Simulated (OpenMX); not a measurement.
**SrO: 7 runs along one coordinate**

System: SrO (2 atoms in the cell).
Method: Kohn-Sham DFT of a periodic cell, PBE, OpenMX 2013 PBE set, no spin polarisation (OpenMX 3.8.5).

The 7 runs differ only in the geometry, by an even scaling of the cell at fixed fractional positions. The structure derives from an entry of the Crystallography Open Database.

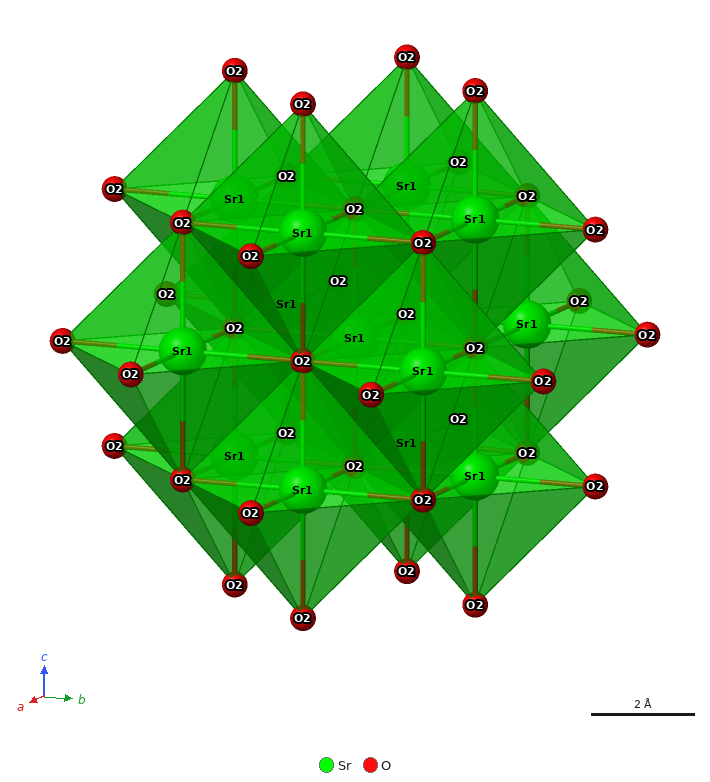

Figure 1. The structure of run 4 (polyhedral view of the cell 4 times as large as that of the calculation, set on its symmetry axes, seen slightly off an axis; polyhedra are completed across the faces of the cell; atoms are numbered from 1 in the order of the input). An atom can appear more than once, as a periodic image.

### Input of run 4
```
System.CurrrentDirectory             ./
System.Name                          SrO
DATA.PATH                            ./DFT_DATA13
level.of.stdout                      1
level.of.fileout                     0
Species.Number                       2
<Definition.of.Atomic.Species
  Sr  Sr10.0-s3p2d2          Sr_PBE13
  O   O6.0-s2p2d1            O_PBE13
Definition.of.Atomic.Species>

Atoms.Number                         2
Atoms.SpeciesAndCoordinates.Unit     FRAC
<Atoms.SpeciesAndCoordinates
    1  Sr    0.5000000000    0.5000000000    0.5000000000   5.000  5.000
    2  O     0.0000000000    0.0000000000    0.0000000000   3.000  3.000
Atoms.SpeciesAndCoordinates>

Atoms.UnitVectors.Unit               Ang
<Atoms.UnitVectors
     0.0000000000    2.5663000000    2.5663000000
     2.5663000000    0.0000000000    2.5663000000
     2.5663000000    2.5663000000    0.0000000000
Atoms.UnitVectors>

scf.XcType                           GGA-PBE
scf.SpinPolarization                 off
scf.ElectronicTemperature            580.226
scf.energycutoff                     400.0
scf.maxIter                          100
scf.EigenvalueSolver                 band
scf.Kgrid                            9 9 9
scf.Mixing.Type                      rmm-diisk
scf.Init.Mixing.Weight               0.05
scf.Min.Mixing.Weight                0.001
scf.Max.Mixing.Weight                0.3
scf.Mixing.History                   25
scf.Mixing.StartPulay                8
scf.criterion                        1.0e-8
MD.Type                              nomd
```

Command:
```bash
openmx SrO.dat -nt 1 > SrO.std
```

Run 2 has the same physical settings and fractional positions; its lattice vectors (Å) are:
```
   0.000000    2.531616    2.531616
   2.531616    0.000000    2.531616
   2.531616    2.531616    0.000000
```

### Results, with one run withheld

| run | volume per atom (Å³) | free energy per atom, from the lowest run given (meV) | gap on the mesh (eV) |
| --- | --- | --- | --- |
| 1 | 15.887 | 44.90 | 2.81 |
| 2 | 16.225 | ? | ? |
| 3 | 16.563 | 13.26 | 2.89 |
| 4 | 16.901 | 4.71 | 2.92 |
| 5 | 17.239 | 0.51 | 2.94 |
| 6 | 17.577 | 0.00 | 2.96 |
| 7 | 17.915 | 2.91 | 2.98 |

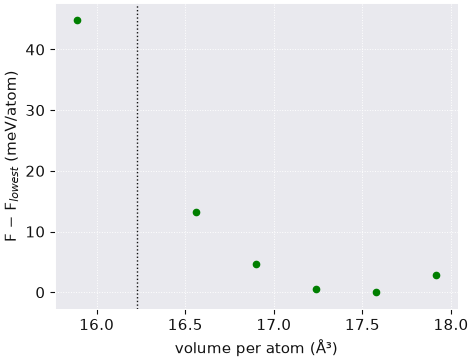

Figure 2. Free energy per atom of the runs given; the dotted line marks run 2.

Fit the runs given and predict run 2.

A cubic polynomial in V^(−2/3) (the Birch–Murnaghan form), fitted to the 6 runs given, misses them by at most 0.04 meV per atom. With x = V^(−2/3) − 0.15130 Å⁻², it reads F = 3.2076 + 2583 x + 4.8723e+05 x² + 1.0142e+06 x³ (meV per atom). At run 2 it gives 26.44 meV per atom, and the run itself gives 26.48. The fit has its minimum at 17.452 Å³ per atom, where V d²F/dV² gives 86.4 GPa: the bulk modulus at this level, since symmetry fixes the shape and the positions. The gap on the mesh goes, without turning, from 2.81 eV in run 1 to 2.98 eV in run 7; run 2 has 2.85 eV. These are gaps of this functional on this mesh, which can miss the band edges; they aren't the measured gap.

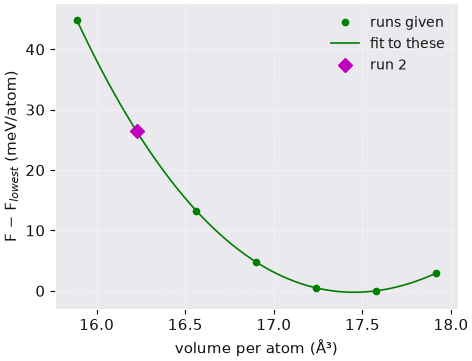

Figure 3. The fit and the withheld run.

### Some lines of the output (run 2)
```
[...]
  Cell_Volume =    218.987844003035 (Bohr^3)
        Total energy (Hartree) at MD = 1
   kloop=0
   kloop=1
   kloop=364
```

Notes: With a small basis of atomic orbitals these values can differ much from converged plane-wave results.

Cost: 7 timed runs behind this (PBE single point; inputs of 2 atoms) took 2.4 to 3 min of wall time each (median 2.6 min), on one thread of Arm Neoverse V2. The hosts were shared with other jobs.
